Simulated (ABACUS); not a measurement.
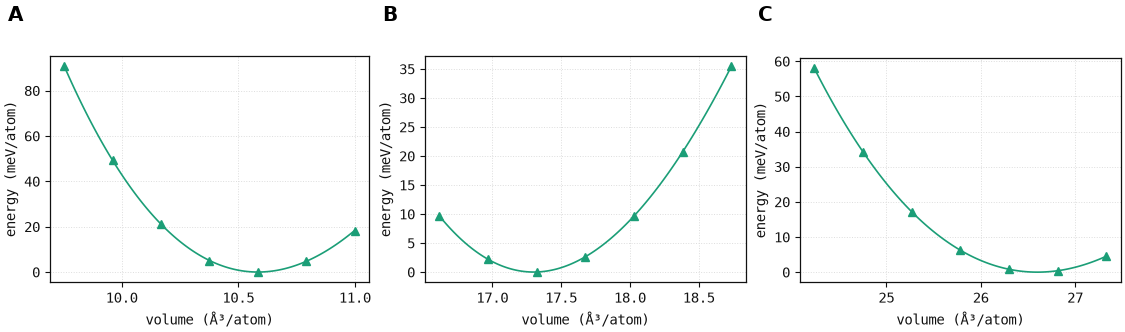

Each panel shows the energy against volume for one of these solids: Ti, Im-3m (No. 229); WC, P-6m2 (No. 187); ZrSe₂, P-3m1 (No. 164).

Calculation (ABACUS 3.10.1): DFT in plane waves or numerical atomic orbitals with pseudopotentials, no spin polarisation; energies at scaled volumes of the given cell, shape and fractions fixed, counted from the fit's minimum, third-order Birch-Murnaghan fit. Level: PBE.

Question: Which panel belongs to which solid?

Answer: A is WC (energy from 0.02 meV/atom to 90.74 meV/atom, V0 10.58 Å³/atom, B0 386 GPa); B is Ti (energy from 0.04 meV/atom to 35.46 meV/atom, V0 17.3 Å³/atom, B0 107 GPa); C is ZrSe₂ (energy from 0.42 meV/atom to 57.97 meV/atom, V0 26.6 Å³/atom, B0 75.8 GPa).

For Ti, limits of the calculation: home made orbitals.

For WC, limits of the calculation: home made orbitals; the atomic fractions, and in a volume scan the shape, are frozen while scaling, which makes layered, chain and framework solids too stiff.

For ZrSe₂, limits of the calculation: home made orbitals; the atomic fractions, and in a volume scan the shape, are frozen while scaling, which makes layered, chain and framework solids too stiff.

Time and hardware: 24 timed runs behind this (PBE equation of state) took 3 to 48 s of wall time each (median 5.6 s), on 4 MPI ranks of AMD EPYC 7B13 (Zen 3). Launch command: `OMP_NUM_THREADS=1 mpirun -np 4 abacus > log`. The hosts were shared, so the times are rough.
